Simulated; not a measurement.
# Two runs on MgSe

System: MgSe (Cmcm, 4 atoms in the cell).
Method of run A: DFT PBEsol, scalar-relativistic, plane waves, PAW, no spin polarisation.

The structure derives from an entry of the Crystallography Open Database. Text and figures count atoms from 1; the logs count them from 0 in places.

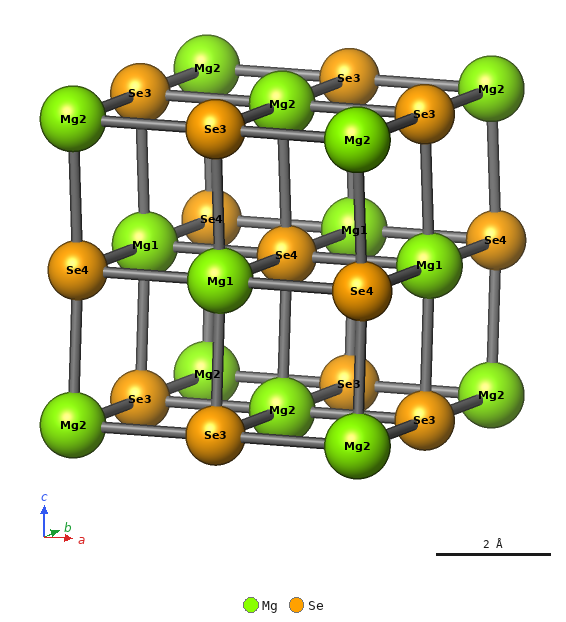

Fig. 1: The input geometry (ball-and-stick view of the cell 2 times as large as that of the calculation, set on its symmetry axes, seen slightly off an axis; atoms are numbered from 1 in the order of the input).

The input, run A:
```yaml
crystal:
  lattice:
    - [0.0, -2.916285, -2.7255]
    - [0.0, 2.916285, -2.7255]
    - [5.451, 0.0, 0.0]
  atoms:
    - { symbol: Mg, position: [0.5191157586, 0.4808842414, 0.5] }
    - { symbol: Mg, position: [-0.0191157586, 0.0191157586, 0.0] }
    - { symbol: Se, position: [0.483580644, 0.516419356, 0.0] }
    - { symbol: Se, position: [0.016419356, -0.016419356, 0.5] }
basis:
  ecutwfc: 520.0
kpoints:
  mp_grid: { grid: [8, 8, 6] }
hamiltonian:
  xc: pbesol
scf:
  occupations: { method: gaussian, width: 0.05 }
output:
  forces: true
  stress: true
  eigenvalues: true
```

Command:
```bash
dft run input.yaml --threads 1 --pin off --max-ram 2048MiB --backend cpu --events-out ev --progress --plain --runs-dir out
```

Hardware: 1 thread of Arm Neoverse V2, 24 GiB of memory available, shared host.

Output, shortened to warnings, some set-up lines, iterations and results (run A):
```
Basis set: ecut = 520 eV, 2309 PW (Γ), exchange–correlation on 60×60×90 points (8 copies of the dense FFT grid, shifted against one another)
Symmetry: 8 space group operations
k-points: 84 of 384
Initial density: superposition of atomic densities (neutral atoms: chi_scale 0, normalization atom), corrected by the library's trained network
[...]
SCF iter   1: F=—  HF=-14677.433972 eV  |F-HF|=—  |Δ(HF+E_count)|=         —  Δρ=2.64e-3  dr2=8.51e-3  ethr=1.77e-3  ⟨swp⟩=6.5  Hψ=10960  notcnv=0
SCF iter   2: F=—  HF=-14677.430574 eV  |F-HF|=—  |Δ(HF+E_count)|=   3.40e-3  Δρ=1.42e-3  dr2=2.32e-3  ethr=1.64e-5  ⟨swp⟩=2.4  Hψ=4709  notcnv=0  defer=50
SCF iter   3: F=—  HF=-14677.430142 eV  |F-HF|=—  |Δ(HF+E_count)|=   4.33e-4  Δρ=3.92e-4  dr2=1.14e-4  ethr=4.47e-6  ⟨swp⟩=2.0  Hψ=3155  notcnv=0  defer=19
SCF iter   4: F=—  HF=-14677.430163 eV  |F-HF|=—  |Δ(HF+E_count)|=   2.16e-5  Δρ=1.36e-4  dr2=1.07e-5  ethr=2.20e-7  ⟨swp⟩=2.0  Hψ=3213  notcnv=0  defer=19
SCF iter   5: F=—  HF=-14677.430233 eV  |F-HF|=—  |Δ(HF+E_count)|=   6.94e-5  Δρ=2.33e-5  dr2=5.80e-7  ethr=2.05e-8  ⟨swp⟩=2.5  Hψ=3845  notcnv=0  defer=19
SCF iter   6: F=-14677.430233 eV  HF=-14677.430233 eV  |F-HF|=5.53e-9  |Δ(HF+E_count)|=   1.54e-7  Δρ=7.01e-6  dr2=5.02e-8  ethr=1.92e-10  ⟨swp⟩=7.5  Hψ=11026  notcnv=0
SCF 1 converged in 6 iterations: F = -14677.430233 eV  dr2 = 5.02e-8
SCF converged after 6 iterations
Free energy (F): -14677.430233 eV
Harris-Foulkes:  -14677.430233 eV  (|F-HF|=5.53e-9)
Internal energy: -14677.430233 eV  (E = F + TS)
E sigma→0 (E₀):  -14677.430233 eV
Fermi energy:    7.693928 eV
--- Per-component energies (eV) ---
  E_band       = -1444.807519
  E_kinetic    = 390.814036
  E_local      = -7852.110086  (includes V_loc(G=0)·N_el)
  E_nonlocal   = -994.980006
  E_hartree    = 3451.414330
  E_xc         = -265.530341
  E_vxc        = -272.621844  (∫ρ·V_xc dr)
  E_paw        = -4298.413827  (= ΣΔE_a)
  E_vpaw       = 381.265453  (= ΣTr[D̂ρ^β])
  E_aug_tail   = -0.000425  (compensation charges beyond the density's cutoff)
  E_ewald      = -5110.758540
  E_core_change = 2.134625  (= ΣΔE_core)
  E_smearing   = -0.000000  (= −TS)
  E_closure    = 0.000000  (closes the sum)
  Σ components = -14677.430233   (vs F -14677.430233, Δ=0.00e0)
--- Forces (eV/Å), atoms counted from 1 ---
  atom   1  Mg     0.00000000     0.01554806     0.00000000
  atom   2  Mg     0.00000000    -0.01554806     0.00000000
  atom   3  Se     0.00000000    -0.17651022     0.00000000
  atom   4  Se     0.00000000     0.17651022     0.00000000
  max |Σ_I F_I| component: 0.00e0 eV/Å
--- Stress (GPa, compression-positive) ---
       -2.280372       0.000000       0.000000
        0.000000      -5.908692       0.000000
        0.000000       0.000000      -2.109607
  P = ⅓ Tr σ = -3.4329 GPa (-34.329 kbar)
```

The input of run B differs as follows (lines with − go, lines with + come):
```diff
-    - [0.0, -2.916285, -2.7255]
-    - [0.0, 2.916285, -2.7255]
+    - [0.0, -2.534715, -2.7255]
+    - [0.0, 2.534715, -2.7255]
+  algorithm: density_mixing
```

Predict how the results change.

With the same functional and potentials, run B lies 21.6 meV per atom higher. The gap on the mesh goes from 1.45 to 1.59 eV. The pressure goes from −3.43 to 6.24 GPa. The largest force goes from 0.177 to 0.129 eV/Å. The volume per atom goes from 21.66 to 18.83 Å³. The number of SCF iterations is the same. The plane waves at Γ go from 2309 to 2003.

Output, shortened to warnings, some set-up lines, iterations and results (run B):
```
Basis set: ecut = 520 eV, 2003 PW (Γ), exchange–correlation on 60×60×90 points (8 copies of the dense FFT grid, shifted against one another)
Symmetry: 8 space group operations
k-points: 84 of 384
Initial density: superposition of atomic densities (neutral atoms: chi_scale 0, normalization atom), corrected by the library's trained network
[...]
SCF iter   1: F=—  HF=-14677.347437 eV  |F-HF|=—  |Δ(HF+E_count)|=         —  Δρ=2.96e-3  dr2=7.17e-3  ethr=1.77e-3  ⟨swp⟩=6.3  Hψ=10981  notcnv=0
SCF iter   2: F=—  HF=-14677.344142 eV  |F-HF|=—  |Δ(HF+E_count)|=   3.30e-3  Δρ=1.57e-3  dr2=2.05e-3  ethr=1.38e-5  ⟨swp⟩=3.0  Hψ=5630  notcnv=0  defer=17
SCF iter   3: F=—  HF=-14677.343849 eV  |F-HF|=—  |Δ(HF+E_count)|=   2.93e-4  Δρ=4.57e-4  dr2=1.41e-4  ethr=3.94e-6  ⟨swp⟩=2.0  Hψ=3138  notcnv=0  defer=4
SCF iter   4: F=—  HF=-14677.343875 eV  |F-HF|=—  |Δ(HF+E_count)|=   2.56e-5  Δρ=1.13e-4  dr2=5.85e-6  ethr=2.71e-7  ⟨swp⟩=2.0  Hψ=3202  notcnv=0  defer=4
SCF iter   5: F=—  HF=-14677.343863 eV  |F-HF|=—  |Δ(HF+E_count)|=   1.19e-5  Δρ=2.16e-5  dr2=3.31e-7  ethr=1.12e-8  ⟨swp⟩=2.0  Hψ=4551  notcnv=0  defer=4
SCF iter   6: F=-14677.343863 eV  HF=-14677.343863 eV  |F-HF|=5.92e-9  |Δ(HF+E_count)|=   1.18e-7  Δρ=6.36e-6  dr2=2.92e-8  ethr=1.92e-10  ⟨swp⟩=6.5  Hψ=10983  notcnv=0
SCF 1 converged in 6 iterations: F = -14677.343863 eV  dr2 = 2.92e-8
SCF converged after 6 iterations
Free energy (F): -14677.343863 eV
Harris-Foulkes:  -14677.343863 eV  (|F-HF|=5.92e-9)
Internal energy: -14677.343863 eV  (E = F + TS)
E sigma→0 (E₀):  -14677.343863 eV
Fermi energy:    9.595708 eV
--- Per-component energies (eV) ---
  E_band       = -1356.274990
  E_kinetic    = 397.979773
  E_local      = -7459.730950  (includes V_loc(G=0)·N_el)
  E_nonlocal   = -995.867126
  E_hartree    = 3296.759780
  E_xc         = -269.179319
  E_vxc        = -277.415436  (∫ρ·V_xc dr)
  E_paw        = -4296.457322  (= ΣΔE_a)
  E_vpaw       = 385.240515  (= ΣTr[D̂ρ^β])
  E_aug_tail   = -0.000421  (compensation charges beyond the density's cutoff)
  E_ewald      = -5352.982903
  E_core_change = 2.134625  (= ΣΔE_core)
  E_smearing   = -0.000000  (= −TS)
  E_closure    = -0.000000  (closes the sum)
  Σ components = -14677.343863   (vs F -14677.343863, Δ=0.00e0)
--- Forces (eV/Å), atoms counted from 1 ---
  atom   1  Mg     0.00000000     0.12917069     0.00000000
  atom   2  Mg     0.00000000    -0.12917069     0.00000000
  atom   3  Se     0.00000000    -0.09757388     0.00000000
  atom   4  Se     0.00000000     0.09757388     0.00000000
  max |Σ_I F_I| component: 0.00e0 eV/Å
--- Stress (GPa, compression-positive) ---
        2.626083       0.000000       0.000000
        0.000000      13.406475       0.000000
        0.000000       0.000000       2.695739
  P = ⅓ Tr σ = 6.2428 GPa (62.428 kbar)
```

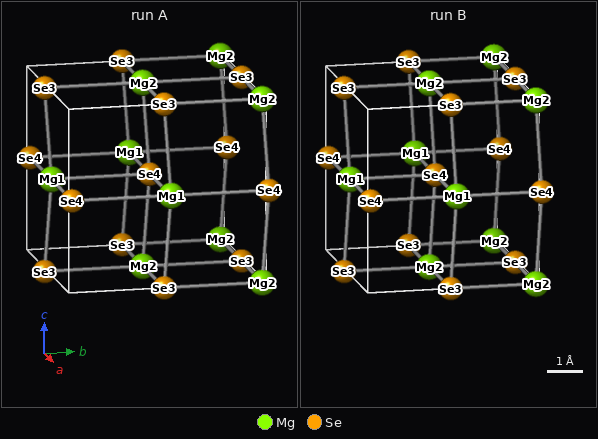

Fig. 2: The two input geometries at one scale (ball-and-stick view of the cell 2 times as large as that of the calculation, set on its symmetry axes, seen slightly off an axis). No atom moves by more than 0.005 Å relative to the cell. The volume changes by −13.1 %, with a = c stay at 5.451 Å, b 5.833 → 5.069 Å (−13.1 %). Among the contacts that change: Mg1–Se4 2.932 → 2.548 Å.

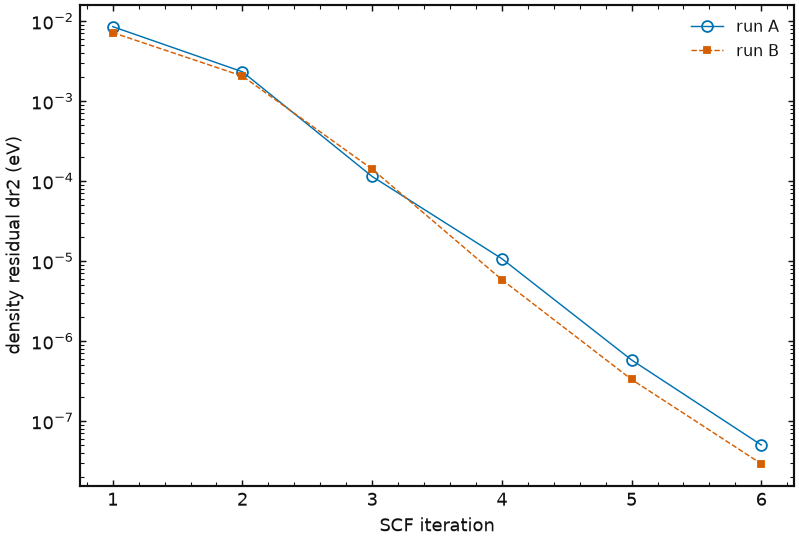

Fig. 3: Convergence of the two runs: density residual dr2 against the SCF iteration. Run A takes 6 iterations in all, and run B takes 6.

The two runs side by side:

| quantity | run A | run B |
| --- | --- | --- |
| outcome | converged | converged |
| free energy per atom (eV) | −3669.3576 | −3669.3360 |
| gap on the mesh (eV) | 1.45 | 1.59 |
| pressure (GPa) | −3.43 | 6.24 |
| volume per atom (Å³) | 21.66 | 18.83 |
| largest force (eV/Å) | 0.177 | 0.129 |
| SCF iterations | 6 | 6 |
| irreducible k-points | 84 | 84 |
| plane waves at Γ | 2309 | 2003 |
| wall time (shared host) | 13 s | 12 s |
